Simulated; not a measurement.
System: Mg$_{8}$NO$_{7}$ (cell charge −1, with a compensating background) (cell with a defect).

```xyz
16
Lattice="0.0000 4.2536 -4.2536 4.2536 4.2536 0.0000 4.2536 0.0000 -4.2536" Properties=species:S:1:pos:R:3 pbc="T T T"
Mg    6.3292    4.2536   -2.1268
Mg    4.2536    2.1780   -2.1268
Mg    2.1268    2.1268   -4.2536
Mg    4.2536    4.2536   -4.2024
Mg    4.2536    4.2536   -0.0512
Mg    2.1268    2.1268    0.0000
Mg    4.2536    6.3292   -2.1268
Mg    2.1780    4.2536   -2.1268
N     4.2536    4.2536   -2.1268
O     2.1268    2.1268   -2.1268
O     4.2536    6.3804   -4.2536
O     2.1268    4.2536   -4.2536
O     6.3804    4.2536   -4.2536
O     4.2536    2.1268   -4.2536
O     6.3804    6.3804   -6.3804
O     4.2536    4.2536   -6.3804
```

These are results of DFT PBE, scalar-relativistic, plane waves, PAW, not measurements.

Predict the valence pseudo-density and electron localisation function between the atoms.

Mg–N (2.08 Å): ρ at the midpoint is about 0.43 e/Å³; the ELF peaks at about 0.85 in the valence shell of N, 0.7 Å from its nucleus, and falls to about 0.10 next to Mg; a closed-shell, largely ionic contact.
Mg–O (2.13 Å): the density is about 0.33 e/Å³ at the midpoint; the ELF peaks at about 0.85 in the valence shell of O, 0.6 Å from its nucleus, and is about 0.35 at the midpoint: an ionic contact with no shared pair.
Mg–O (2.18 Å): the density is about 0.29 e/Å³ at the midpoint; the ELF peaks at about 0.85 in the valence shell of O, 0.6 Å from its nucleus, and is about 0.35 at the midpoint (an ionic contact with no shared pair).

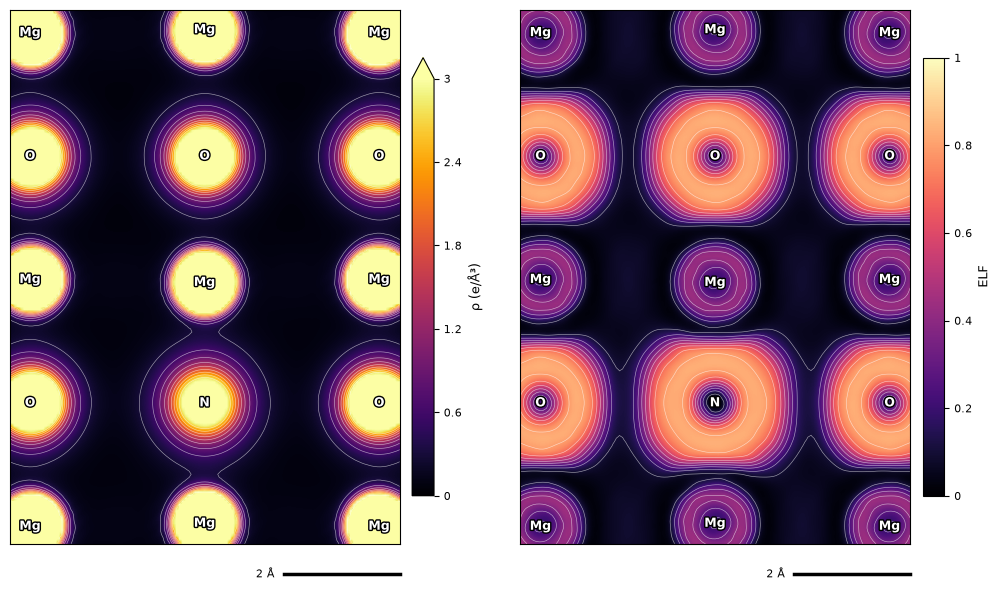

Computed valence pseudo-density and electron localisation function on the (11̄0) plane of the calculation cell, in this order. 

Core electrons are frozen (PAW), and the valence fields are smoothed inside the atomic spheres.

The PBE relaxation behind this (16 atoms in its input) took 9 s of wall time on 4 threads of Intel Xeon at 2.7 GHz, with a peak memory of 0.65 GiB. Launch command: `dft run input.yaml --threads 4 --pin off --max-ram 10240MiB --backend cpu --events-out ev --progress --plain --runs-dir out`. The host was shared, so the time is rough. The program was a development build.
